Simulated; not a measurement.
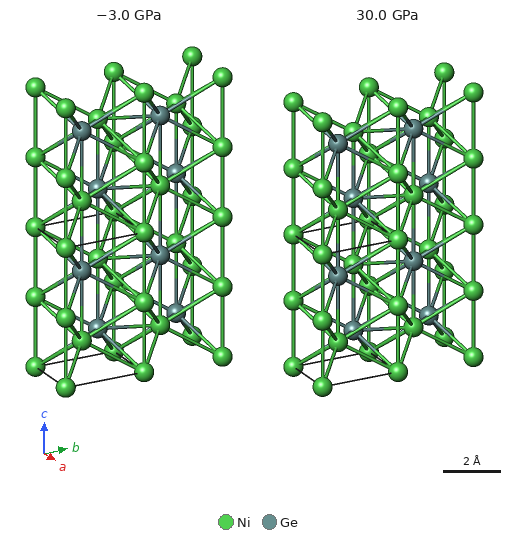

Crystalline Ni₂Ge (set up in P6_3/mmc), relaxed (cell and atoms) at several target pressures. The picture shows the first and the last member. Style: ball-and-stick. Shown: the cell of the calculation, repeated 1 × 2 × 2 with one cell outlined, slightly off an axis.

Computed with an electronic-structure code: DFT r2SCAN, scalar-relativistic, plane waves, PAW. (plane-wave cutoff 500 eV; k-point mesh 12 × 12 × 8; occupations gaussian; smearing width 0.1 eV; no spin polarisation; cell and atoms relaxed; force threshold 0.008 eV/Å)

```json
{"pressure (GPa)": "−3.0", "volume (Å³/atom)": "11.693", "a (Å)": "3.996", "c (Å)": "5.072"}
{"pressure (GPa)": "0.0", "volume (Å³/atom)": "11.507", "a (Å)": "3.978", "c (Å)": "5.037"}
{"pressure (GPa)": "3.0", "volume (Å³/atom)": "?", "a (Å)": "?", "c (Å)": "?"}
{"pressure (GPa)": "8.0", "volume (Å³/atom)": "11.084", "a (Å)": "3.936", "c (Å)": "4.958"}
{"pressure (GPa)": "15.0", "volume (Å³/atom)": "10.779", "a (Å)": "3.903", "c (Å)": "4.902"}
{"pressure (GPa)": "30.0", "volume (Å³/atom)": "10.249", "a (Å)": "3.845", "c (Å)": "4.804"}
```

> One row is withheld. What does the calculation give there?

Murnaghan's form V = V₀(1 + B′P/B₀)^(−1/B′), with V₀ = 11.507 Å³ from the row at zero pressure, fits the other rows with B₀ = 196 GPa and B′ = 4.64 (largest miss 0.002 Å³). At 3.0 GPa it gives 11.507 × (1 + 4.64 × 3.0/196)^(−1/4.64) = 11.338 Å³ per atom. The calculation gives 11.336 Å³/atom (a = 3.961 Å, c = 5.007 Å). The estimate is 0.002 Å³/atom too high. From the first member to the last: Ni–Ni 2.536 → 2.402 Å, Ge–Ni 2.536 → 2.402 Å, Ge–Ni 2.633 → 2.524 Å.

The whole series:

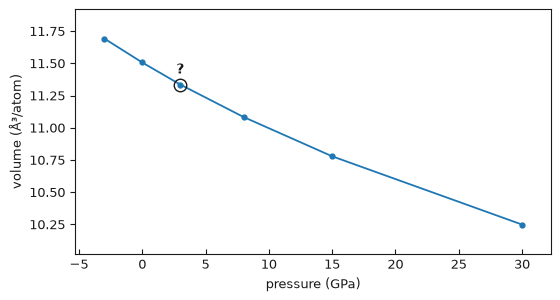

Each member starts from this one structure; whether another phase lies lower wasn't checked.

Limits of the set-up: an element that often carries a moment was run without spin polarisation.

Cost: 6 of the runs behind this (inputs of 6 atoms) took 3.4 to 7.6 min of wall time each (median 5.8 min), on one thread of Intel Xeon Platinum 8259CL (Skylake/Cascade Lake) or Intel Xeon at 2.5 GHz (Skylake/Cascade Lake). For example: r2SCAN cell relaxation, 3.4 min. Launch command: `dft run input.yaml --threads 1 --pin off --max-ram 2560MiB --backend cpu --events-out ev --progress --plain --runs-dir out`. The hosts were shared, so the times are rough. The program was a development build.
